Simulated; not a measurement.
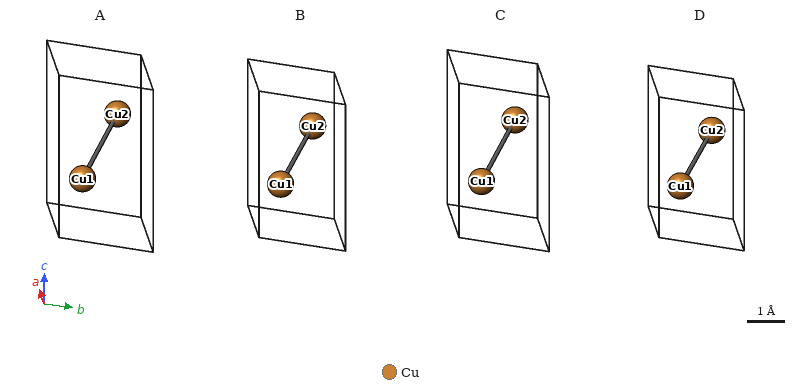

4 geometries from one relaxation of crystalline Cu (a generated structure, set up in Cmcm) (coarse preliminary run), in shuffled order. The picture is a ball-and-stick view of the cell of the calculation, seen from a free direction.

Case: Au → Cu on all its sites, cell and atoms relaxed.

The calculation used an electronic-structure code, DFT PBEsol, scalar-relativistic, plane waves, PAW. Set-up: plane-wave cutoff 420 eV; k-point mesh 8 × 8 × 4; occupations gaussian; smearing width 0.1 eV; no spin polarisation; cell and atoms relaxed; force threshold 0.05 eV/Å; at most 60 steps.

Order the frames from highest to lowest energy.

Answer. A, C, B, D. They are steps 0, 1, 2, 5, at +499 meV per atom, +208 meV per atom, +29.6 meV per atom relative to the last. No atom moves by more than 0.005 Å relative to the cell. Cell: a = b 2.828 → 2.555 Å (−9.6 %), c 4.705 → 4.073 Å (−13.4 %), γ 121.5° → 121.4°. Volume −29.2 %. Some distances before and after: Cu1–Cu2 2.855 → 2.504 Å, Cu1–Cu1 2.828 → 2.555 Å, Cu1–Cu1 (another image) 2.764 → 2.502 Å. The space group stays Cmcm (No. 63). After 4 accepted moves (5 points after the start) the energy has fallen by 499 meV per atom. The largest force component goes from 0.0034 to 0.0029 eV/Å. The pressure goes from −23.76 to −0.06 GPa. The SCF was repeated once at an unchanged geometry on a basis and grid sized afresh for the cell, which shifted the energy by 2.6 meV per atom at most.

The PBEsol cell relaxation behind this (2 atoms in its input) took 25 s of wall time on one thread (processor not recorded). Launch command: `dft run input.yaml --threads 1 --pin off --max-ram 1331MiB --backend cpu --events-out ev --progress --plain --runs-dir out`. The program was a development build.
